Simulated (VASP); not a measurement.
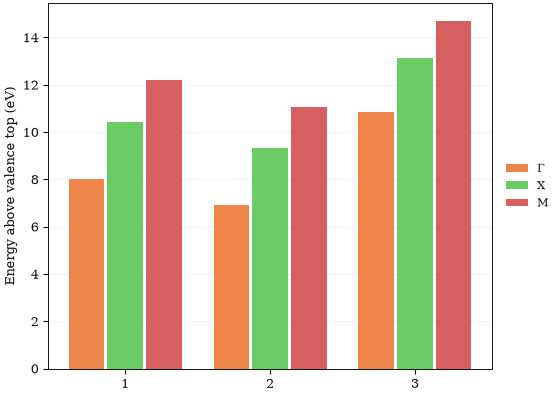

Lowest conduction level at each named k point, counted from the valence-band top at Γ, by several methods on one cell of rutile-type MgF$_{2}$, space group P4_2/mnm (No. 136), 6 atoms in the cell; a = 4.624 Å, c = 3.053 Å (tetragonal axes). All runs are without spin-orbit coupling and carry no moments.

Question: Which column is which method? They are PBEsol, r2SCAN and TB-mBJ.

Answer: 1 is r2SCAN; 2 is PBEsol; 3 is TB-mBJ.

| method | program | Γ (eV) | X (eV) | M (eV) |
| --- | --- | --- | --- | --- |
| PBEsol | VASP | 6.92 | 9.34 | 11.06 |
| r2SCAN | VASP | 8.00 | 10.44 | 12.20 |
| TB-mBJ | VASP | 10.85 | 13.14 | 14.71 |

Question: Does r2SCAN shift these levels rigidly from PBEsol?

Answer: The shifts are +1.08 eV at Γ, +1.10 eV at X and +1.14 eV at M, and at points that aren't plotted +1.17 eV (Z), +1.20 eV (R) and +1.13 eV (A): over the named points that both runs hold, a spread of 0.12 eV on a mean of 1.14 eV, so one shift describes them well.

Settings. PBEsol: VASP PAW PBE potentials, release 64 (Mg, F), 6×6×8 k mesh, 520 eV cutoff, Gaussian smearing of 0.02 eV (VASP). r2SCAN: VASP PAW PBE potentials, release 64 (Mg, F), 6×6×8 k mesh, 520 eV cutoff, Gaussian smearing of 0.02 eV (VASP 6.6.1). TB-mBJ: VASP PAW PBE potentials, release 64 (Mg, F), 6×6×8 k mesh, 520 eV cutoff, Gaussian smearing of 0.02 eV (VASP).

The PAW data sets were made with another functional. The cell was derived from a database entry in an earlier step, so it needn't be the measured one. LDA, GGA and most meta-GGA functionals understate gaps. TB-mBJ: this is a model potential built to give gaps, with no total energy.

Wall-clock times with 6 atoms in the input: PBEsol band structure, 42 s; r2SCAN band structure, 2.3 min; TB-mBJ band structure, 2.7 min. They ran on one MPI rank of Intel Xeon 6975P-C (Granite Rapids). Launch command: `mpirun -np 1 vasp_std > vasp.out`. This isn't a like-for-like benchmark. The hosts were shared with other jobs, which can slow a run.
